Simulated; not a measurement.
This input was run:

```
crystal:
  lattice:
    - [0.0, 2.55197821, 2.55197821]
    - [2.55197821, 0.0, 2.55197821]
    - [2.55197821, 2.55197821, 0.0]
  atoms:
    - { symbol: Zr, position: [0.0, 0.0, 0.0] }
    - { symbol: O, position: [0.25, 0.25, 0.25] }
    - { symbol: O, position: [0.75, 0.75, 0.75] }
  symmetry: { tolerance: 0.0003 }
kpoints:
  mp_grid: { grid: [9, 9, 9], shift: [0, 0, 0] }
  band_path:
    path:
      - [0.0, 0.0, 0.0]
      - [0.5, 0.0, 0.5]
      - [0.625, 0.25, 0.625]
      - [0.375, 0.375, 0.75]
      - [0.0, 0.0, 0.0]
      - [0.5, 0.5, 0.5]
      - [0.5, 0.25, 0.75]
      - [0.5, 0.0, 0.5]
    npoints: 8
magnetization:
  spin_polarized: false
scf:
  occupations: { method: fermi_dirac }
  lower_state_search: "off"
  max_iter: 200
hamiltonian:
  pseudopotentials: { kind: paw }
  xc: r2scan
basis:
  ecutwfc: 500
  fft_grid_basis: typed
output:
  forces: true
  stress: true
  eigenvalues: true
  bader: true
  populations: true
  elf: true
  write_potential: true
  volumetric_format: npy
  dos:
    e_range: [-12, 8]
    de: 0.05
    projected: { site_lists: { O: [O], Zr: [Zr] } }
checkpoint:
  read: saved_state
```

What does the calculation give for the electronic structure? The path is Γ–X–U–K–Γ–L–W–X.

The material is gapped. The gap along this path is 3.86 eV and indirect, from the valence-band top at X to the conduction-band bottom at Γ; the smallest direct gap is 4.26 eV, at X. The top valence level at X is a single band, not degenerate (spin aside). The top valence band spans 1.7 eV and the lowest conduction band 1.0 eV. The direct gaps are 6.13 eV at L, 4.26 eV at X and 5.08 eV at W.

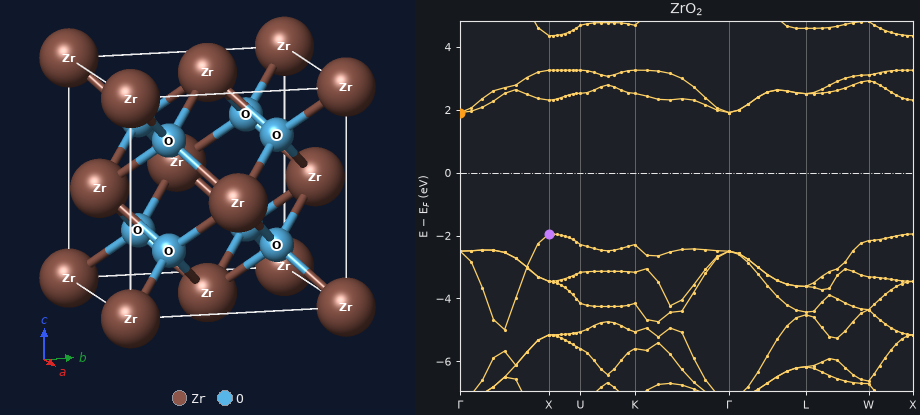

Band structure, beside the structure. Energies are counted from the Fermi level. The path runs straight from each named point to the next.

Run time: the calculation behind this (3 atoms in its input) took 15 s on one thread (processor not recorded). The program was a development build.
